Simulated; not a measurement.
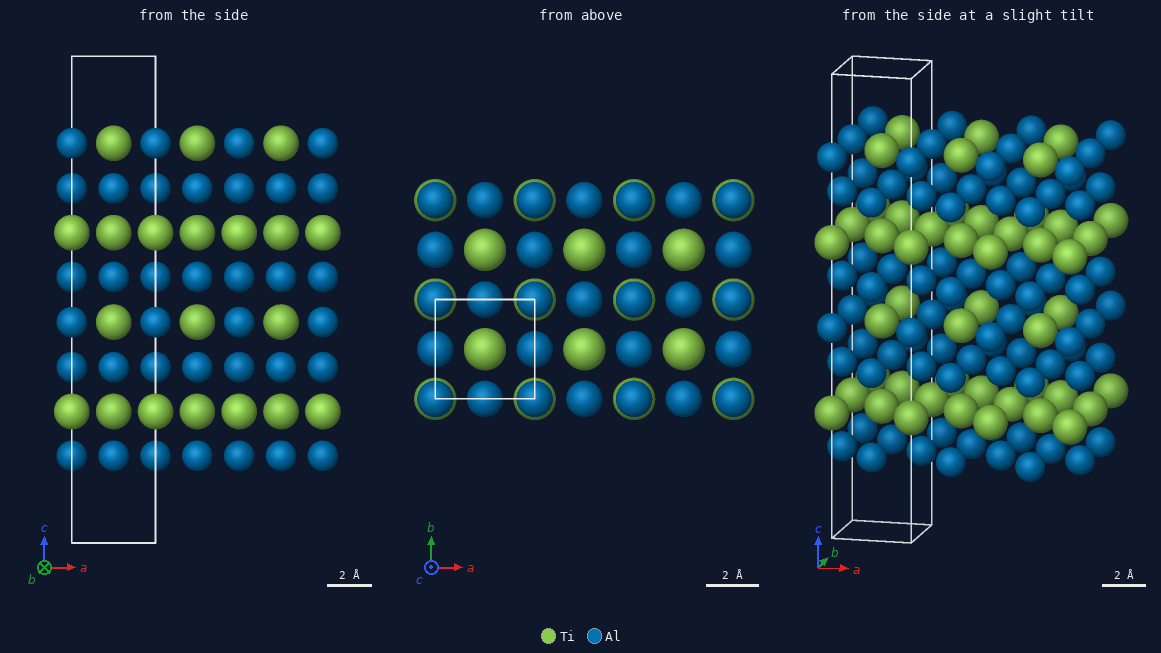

A spheres-only picture of a periodic slab, seen from the side, from above and from the side at a slight tilt. The surface normal points up in side views; the box is the simulation cell. 3×2 cells are drawn in the plane, with atoms at the edges repeated.

The cell holds 6 Ti, 10 Al.

> With which atoms do the two faces end?

The top face ends in Al and Ti, the bottom face in Al. The faces differ, so the slab can carry a dipole.

> What height do the atoms span?

About 15 Å from the lowest to the highest atom, with about 8 Å of vacuum to the next image.

> State the number of planes and their content from above.

Eight planes: TiAl / Al / Ti / Al / TiAl / Al / Ti / Al.

Provenance: a structure listed in the Materials Project. The crystal was then opened or pressed together across a cut. It went into a calculation with the program.

At this level of theory the run's own cell isn't at rest (forces up to 0.9 eV/Å), so its distances can differ from those at equilibrium, the more so the softer the solid.

Timing: the PBEsol single point behind this (16 atoms in its input) took 42 s on 2 threads of Arm Neoverse V2, with a peak memory of 1 GiB. Command: `dft run input.yaml --threads 2 --pin off --max-ram 5120MiB --backend cpu --events-out ev --progress --plain --runs-dir out`. The host was shared, and the program was a development build.
